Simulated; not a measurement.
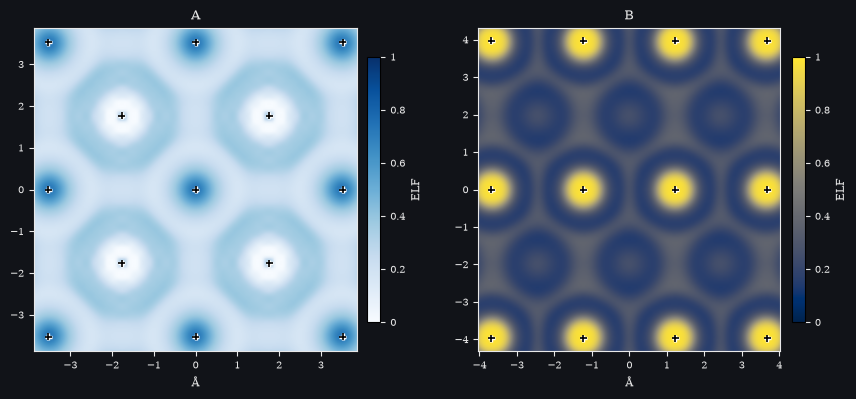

The ELF of 2 systems, each on a plane through atoms (crosses mark nuclei in the plane).

These are results of DFT PBEsol, scalar-relativistic, plane waves, PAW, not measurements.

System 1: Co, the (100) plane of the conventional cell. Space group P6₃/mmc; spin-polarised.

```xyz
2
Lattice="2.4564 0.0000 0.0000 -1.2282 2.1273 0.0000 0.0000 0.0000 3.9694" Properties=species:S:1:pos:R:3 pbc="T T T"
Co    0.0000    1.4182    0.9924
Co    1.2282    0.7091    2.9771
```

System 2: Ni₃Ge, the (100) plane of the conventional cell. Space group Pm-3m; a cell that goes back to a database of computed crystals (as listed there, or changed since), not necessarily the ambient phase; computed without spin polarisation.

```yaml
crystal:
  lattice:
    - [3.52491, 0.00000, 0.00000]
    - [0.00000, 3.52491, 0.00000]
    - [0.00000, 0.00000, 3.52491]
  atoms:
    - { symbol: Ni, position: [0.50000, 0.00000, 0.50000] }
    - { symbol: Ni, position: [0.00000, 0.50000, 0.50000] }
    - { symbol: Ni, position: [0.50000, 0.50000, 0.00000] }
    - { symbol: Ge, position: [0.00000, 0.00000, 0.00000] }
```

### Match each panel to its system.

Panel A is system 2, Ni₃Ge: the plane holds Ni and Ge. Ni–Ge (2.49 Å): the ELF is about 0.35 at the midpoint. Panel B is system 1, Co: the plane holds Co. Co–Co (2.46 Å): the ELF is about 0.25 at the midpoint: no localised pair shows between them.

Wall times: PBEsol single point (2 atoms), 15 s on one thread of Arm Neoverse V1; PBEsol cell relaxation (4 atoms), 59 s on one thread of Arm Neoverse N1. Launch command: `dft run input.yaml --threads 1 --pin off --max-ram 2560MiB --backend cpu --events-out ev --progress --plain --runs-dir out`. The times give a sense of scale, and aren't a controlled comparison. The hosts were shared, so the times are rough. The program was a development build.
